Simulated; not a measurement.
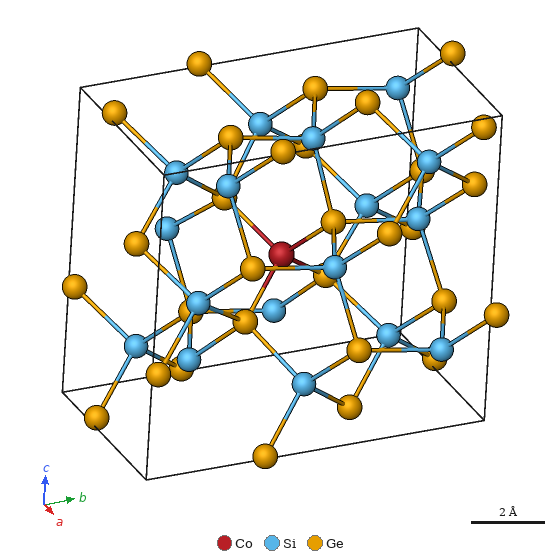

The crystal in a ball-and-stick representation, seen slightly off an axis. The lines enclose the supercell; boundary atoms appear with their images. The host is SiGe, in a cell of 36 sites, and the cell carries a charge of -1.

Name the defect and give its surroundings.

Answer. Cobalt on a silicon site (a substitutional impurity). It is bonded to four Ge in a tetrahedral arrangement at about 2.3 Å.

Electronic-structure method: DFT PBE, scalar-relativistic, plane waves, PAW. Parameters: a kinetic-energy cutoff of 420 eV, 2×2×2 k-points, Gaussian smearing of 0.02 eV, collinear spins.

Is there a net moment in the defective cell?

Answer. No net moment in this solution.

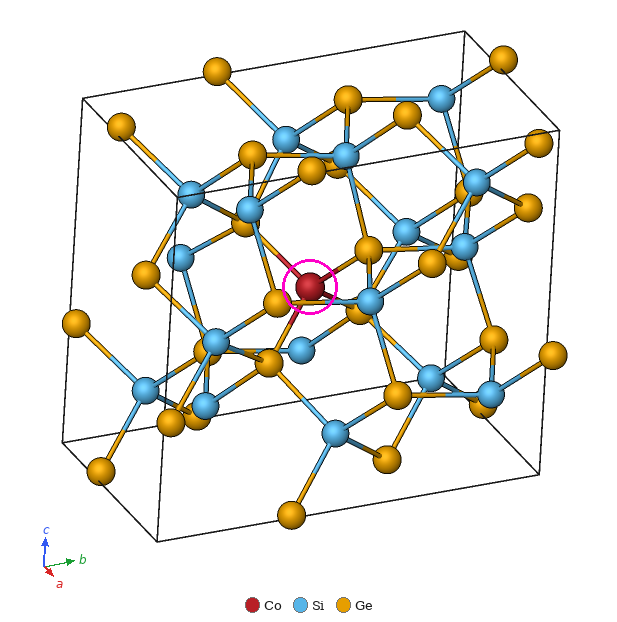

The same cell with a ring at the defect's site.

The atoms were relaxed in the host's cell with the program, DFT PBE, scalar-relativistic, plane waves, PAW.

Timing: the PBE relaxation behind this (36 atoms in its input) took 2.2 min on 4 threads of Intel Xeon Platinum 8259CL (Skylake/Cascade Lake), with a peak memory of 3.4 GiB. The machine was shared, so the time is rough. The program was a development build.
